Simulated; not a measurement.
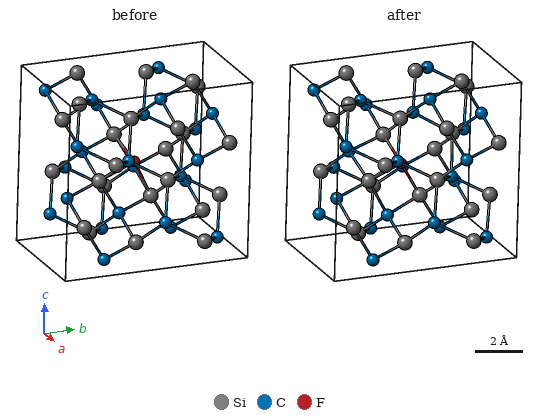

The structure of a defect cell of composition Si₂₄C₂₄F before (left) and after (right) a relaxation, at one scale.

The picture is a ball-and-stick view of the cell of the calculation (origin shifted), seen slightly off an axis.

Case: F interstitial, charge +0, atoms relaxed at the host's cell.

Method: DFT PBE, scalar-relativistic, plane waves, PAW. Settings: plane-wave cutoff 420 eV; k-point mesh 2 × 2 × 2; occupations gaussian; smearing width 0.01 eV; mesh shifted by (0.5, 0.5, 0.5); collinear spin; atoms relaxed in a fixed cell; force threshold 0.025 eV/Å; at most 45 steps.

> Summarise the run.

The largest move is that of the F atom, 0.16 Å along [−1 −1 −1]. By element the largest moves are F 0.16 Å, C 0.10 Å, Si 0.06 Å. The lattice vectors keep their values. Some distances before and after: F–Si 1.976 → 1.885 Å, C–Si 1.893 → 1.947 Å, C–Si 1.907 → 1.861 Å, C–Si 1.893 → 1.854 Å. Bond angles that change, for instance: C–Si–F 64.6° → 72.3°, Si–C–Si 109.5° → 103.2°, Si–F–Si 102.9° → 108.2°. Over 4 accepted moves (5 points after the start) the energy falls by 0.964 eV per cell of the calculation. Largest force component: 2.6 eV/Å at the start, 0.0027 eV/Å at the end. 1 step only repeated the SCF at the same geometry. The program noted that the starting moments weren't kept. Cost: 100 s on 4 threads of Arm Neoverse V1 (shared host), peak memory 1.7 GiB.

Limits of the set-up: the k-point mesh is coarse for a cell with partly filled bands; the periodic images lie only 8.0 Å apart, so the values are limited by the cell's size.
